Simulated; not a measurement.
# Energy of ZrSe2 along an even scaling of the cell

System: ZrSe2 (3 atoms in the cell).
Method: Kohn-Sham DFT of a periodic cell, BLYP with D4, built-in PAW, no spin polarisation.

The 6 runs differ only in the geometry, by an even scaling of the cell at fixed fractional positions. The structure derives from an entry of the Crystallography Open Database.

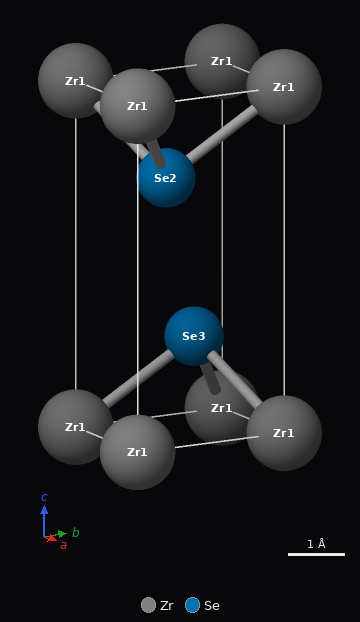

Figure 1. The structure of run 4 (ball-and-stick view of the cell of the calculation, seen slightly off an axis; atoms are numbered from 1 in the order of the input).

## Input of run 4
```yaml
crystal:
  lattice:
    - [3.8231530509, 0.0, 0.0]
    - [-1.9115765255, 3.3109476647, 0.0]
    - [0.0, 0.0, 6.2330078176]
  atoms:
    - { symbol: Zr, position: [0.0, 0.0, 0.0] }
    - { symbol: Se, position: [0.6666666667, 0.3333333333, 0.75] }
    - { symbol: Se, position: [0.3333333333, 0.6666666667, 0.25] }
hamiltonian:
  xc: blyp
  pseudopotentials: { kind: paw }
  dispersion: d4
kpoints:
  mp_grid: { grid: [8, 8, 5] }
scf:
  occupations: { method: fermi_dirac, width: 0.05 }
output:
  forces: true
  stress: true
  eigenvalues: true
```

Command:
```bash
dft run input.yaml --threads 2 --pin off --max-ram 5120MiB --backend cpu --events-out ev --progress --plain --runs-dir out
```

Run 2 differs from it as follows:
```diff
-    - [3.8231530509, 0.0, 0.0]
-    - [-1.9115765255, 3.3109476647, 0.0]
-    - [0.0, 0.0, 6.2330078176]
+    - [3.7725092991, 0.0, 0.0]
+    - [-1.8862546495, 3.267088889, 0.0]
+    - [0.0, 0.0, 6.1504417008]
```

## Results, with one run withheld

```tsv
run	volume per atom (Å³)	free energy per atom, from the lowest run given (meV)	pressure (GPa)	gap on the mesh (eV)
1	24.753	26.63	5.56	0.42
2	25.268	?	?	?
3	25.784	3.25	1.83	0.46
4	26.300	0.00	0.22	0.48
5	26.815	1.65	−1.23	0.50
6	27.331	7.74	−2.54	0.51
```

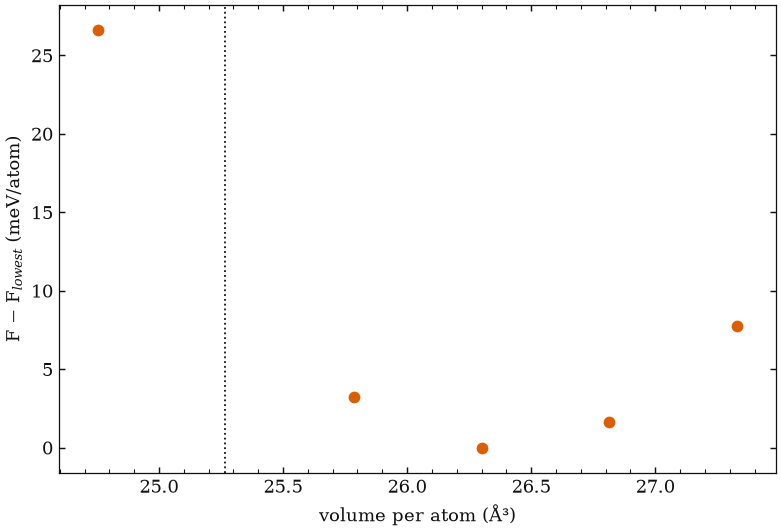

Figure 2. Free energy per atom of the runs given; the dotted line marks run 2.

What should run 2 give?

A cubic polynomial in V^(−2/3) (the Birch–Murnaghan form), fitted to the 5 runs given, misses them by under 0.01 meV per atom. With x = V^(−2/3) − 0.11344 Å⁻², it reads F = 0.32457 + 1299.4 x + 1.1176e+06 x² + 1.0251e+06 x³ (meV per atom). At run 2 it gives 11.94 meV per atom, and the run itself gives 11.94. The slope of the fit gives a pressure −dF/dV of 3.60 GPa there, and the run prints 3.60 GPa. The fit has its minimum at 26.375 Å³ per atom, where V d²F/dV² gives 76.7 GPa. Cell shape and fractional positions are held, so this is the stiffness under even scaling; the relaxed bulk modulus wasn't computed and can be far lower in a crystal of layers, chains or molecules like this one. The gap on the mesh goes, without turning, from 0.42 eV in run 1 to 0.51 eV in run 6; run 2 has 0.44 eV. These are gaps of this functional on this mesh, which can miss the band edges; they aren't the measured gap.

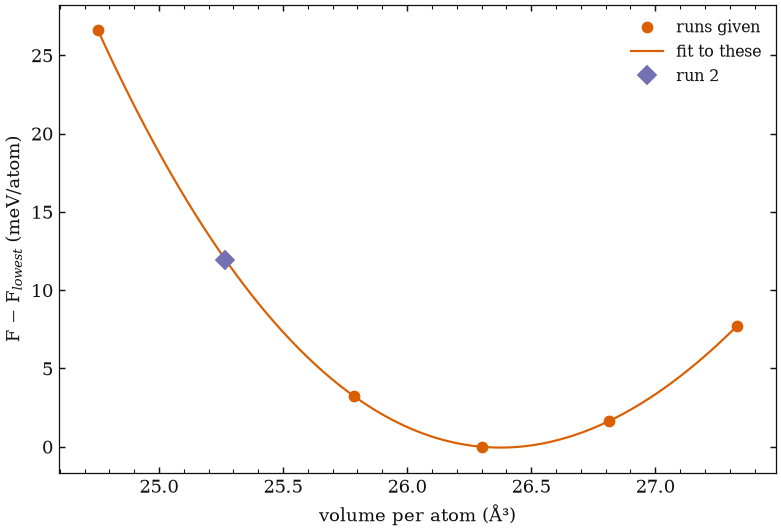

Figure 3. The fit and the withheld run.

## Output, shortened to warnings, some set-up lines, iterations and results (run 2)
```
Basis set: ecut = 420 eV, 1473 PW (Γ), exchange–correlation on 54×54×90 points (8 copies of the dense FFT grid, shifted against one another)
Symmetry: 12 space group operations
k-points: 40 of 320
Initial density: superposition of atomic densities (neutral atoms: chi_scale 0, normalization atom), corrected by the library's trained network
[...]
SCF iter   1: F=—  HF=-15162.745545 eV  |F-HF|=—  |Δ(HF+E_count)|=         —  Δρ=8.52e-3  dr2=9.12e-2  ethr=1.77e-3  ⟨swp⟩=5.9  Hψ=4393  notcnv=0
SCF iter   2: F=—  HF=-15162.725839 eV  |F-HF|=—  |Δ(HF+E_count)|=   1.97e-2  Δρ=3.17e-3  dr2=9.48e-3  ethr=2.07e-4  ⟨swp⟩=2.0  Hψ=1593  notcnv=0  defer=5
SCF iter   3: F=—  HF=-15162.722690 eV  |F-HF|=—  |Δ(HF+E_count)|=   3.15e-3  Δρ=1.42e-3  dr2=2.44e-3  ethr=2.15e-5  ⟨swp⟩=3.0  Hψ=2110  notcnv=0  defer=5
SCF iter   4: F=—  HF=-15162.722081 eV  |F-HF|=—  |Δ(HF+E_count)|=   6.10e-4  Δρ=3.90e-4  dr2=1.08e-4  ethr=5.54e-6  ⟨swp⟩=2.0  Hψ=1395  notcnv=0  defer=5
SCF iter   5: F=—  HF=-15162.722109 eV  |F-HF|=—  |Δ(HF+E_count)|=   2.80e-5  Δρ=1.15e-4  dr2=9.38e-6  ethr=2.45e-7  ⟨swp⟩=3.0  Hψ=1933  notcnv=0  defer=5
SCF iter   6: F=—  HF=-15162.722107 eV  |F-HF|=—  |Δ(HF+E_count)|=   1.79e-6  Δρ=2.89e-5  dr2=5.77e-7  ethr=2.13e-8  ⟨swp⟩=2.0  Hψ=1916  notcnv=0  defer=5
SCF iter   7: F=-15162.722108 eV  HF=-15162.722108 eV  |F-HF|=1.52e-8  |Δ(HF+E_count)|=   7.30e-7  Δρ=3.83e-6  dr2=1.41e-8  ethr=2.27e-10  ⟨swp⟩=6.3  Hψ=4753  notcnv=0
SCF 1 converged in 7 iterations: F = -15162.722108 eV  dr2 = 1.41e-8
SCF converged after 7 iterations
Free energy (F): -15162.722108 eV
Harris-Foulkes:  -15162.722108 eV  (|F-HF|=1.52e-8)
Internal energy: -15162.721813 eV  (E = F + TS)
E sigma→0 (E₀):  -15162.721960 eV
Entropy (-TS):   -0.000295 eV (-0.098 meV/atom)
Fermi energy:    9.575445 eV
--- Per-component energies (eV) ---
  E_band       = -868.679453
  E_kinetic    = 575.393124
  E_local      = -5858.407397  (includes V_loc(G=0)·N_el)
  E_nonlocal   = -1120.348541
  E_hartree    = 2778.060712
  E_xc         = -367.758565
  E_vxc        = -382.663086  (∫ρ·V_xc dr)
  E_paw        = -6815.972462  (= ΣΔE_a)
  E_vpaw       = 361.225348  (= ΣTr[D̂ρ^β])
  E_aug_tail   = -0.001199  (compensation charges beyond the density's cutoff)
  E_ewald      = -4352.513809
  E_disp       = -1.777284  (pairwise vdW)
  E_core_change = 0.603608  (= ΣΔE_core)
  E_smearing   = -0.000295  (= −TS)
  E_closure    = -0.000000  (closes the sum)
  Σ components = -15162.722108   (vs F -15162.722108, Δ=0.00e0)
--- Forces (eV/Å), atoms counted from 1 ---
  atom   1  Zr     0.00000000     0.00000000     0.00000000
  atom   2  Se    -0.00000000     0.00000000    -0.70326921
  atom   3  Se     0.00000000    -0.00000000     0.70326921
  max |Σ_I F_I| component: 5.24e-31 eV/Å
--- Stress (GPa, compression-positive) ---
        3.587774       0.000000      -0.000000
        0.000000       3.587774       0.000000
       -0.000000       0.000000       3.622532
  P = ⅓ Tr σ = 3.5994 GPa (35.994 kbar)
```

Notes: Points of doubt noted for this run: forces on files of another functional.

Run times: 6 timed runs behind this (BLYP+D4 single point; inputs of 3 atoms) took 1.7 to 1.8 s of wall time each (median 1.8 s), on 2 threads of AMD EPYC 7B13 (Zen 3). The hosts were shared, and the program was a development build.
